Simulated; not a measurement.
Input structure:

```xyz
8
Lattice="4.1401 0.0000 0.0000 0.0000 4.1401 0.0000 0.0000 0.0000 4.2490" Properties=species:S:1:pos:R:3 pbc="T T T"
Ta    2.0700    0.0000    0.0000
Ta    0.0000    2.0700    0.0000
Ta    0.0000    0.0000    2.1245
Ta    2.0700    2.0700    2.1245
N     0.0000    0.0000    0.0000
N     2.0700    2.0700    0.0000
N     2.0700    0.0000    2.1245
N     0.0000    2.0700    2.1245
```

Question: Say what kind of structure these coordinates give.

Answer: Chemical formula TaN. Strictly the space group is I4/mmm (No. 139, within 0.01 Å). It is a distorted form of a face-centred cubic structure, space group Fm-3m (No. 225) within 0.25 Å: rock salt (NaCl type). Atoms per cell: 8 (4 Ta, 4 N). The coordination shell of Ta holds twelve Ta and six N (2.93 to 2.97 Å to Ta, 2.07 to 2.12 Å to N). N bonds to six Ta in an octahedral arrangement at 2.07 to 2.12 Å. The bonds build a three-dimensional framework.

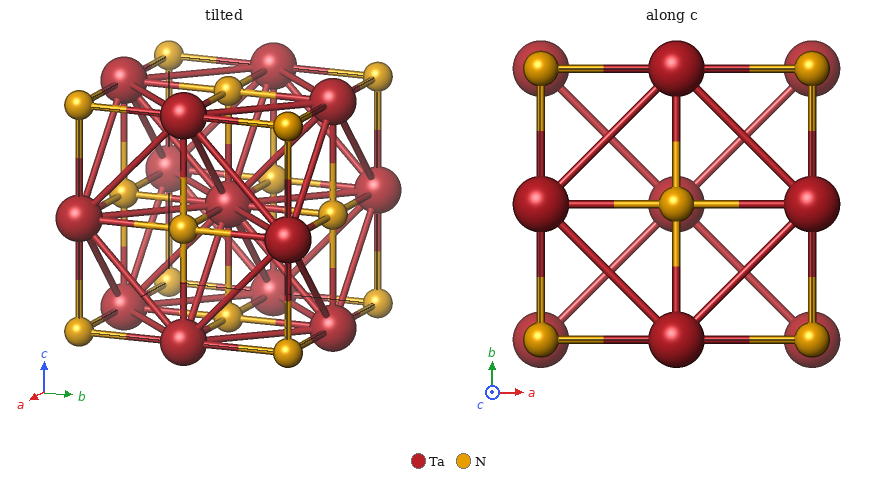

The crystal in a ball-and-stick representation, seen slightly off an axis and along the c axis. The lines enclose the drawn cell (a repeat of the simulation cell); boundary atoms appear with their images. Colours: tantalum red, nitrogen orange.

Starting structure: a structure as deposited in the Crystallography Open Database. The cell was then strained or its atoms displaced on purpose. It was run through an electronic-structure code as a DFT input.

At this level of theory the run's own cell isn't at rest (compressed, at 77 GPa), so its distances can differ from those at equilibrium, the more so the softer the solid.

The r2SCAN single point behind this (2 atoms in its input) took 16 s of wall time on one thread of Intel Xeon at 2.7 GHz, with a peak memory of 0.53 GiB. The command was `dft run input.yaml --threads 1 --pin off --max-ram 2560MiB --backend cpu --events-out ev --progress --plain --runs-dir out`. The host was shared with other jobs. The program was a development build.
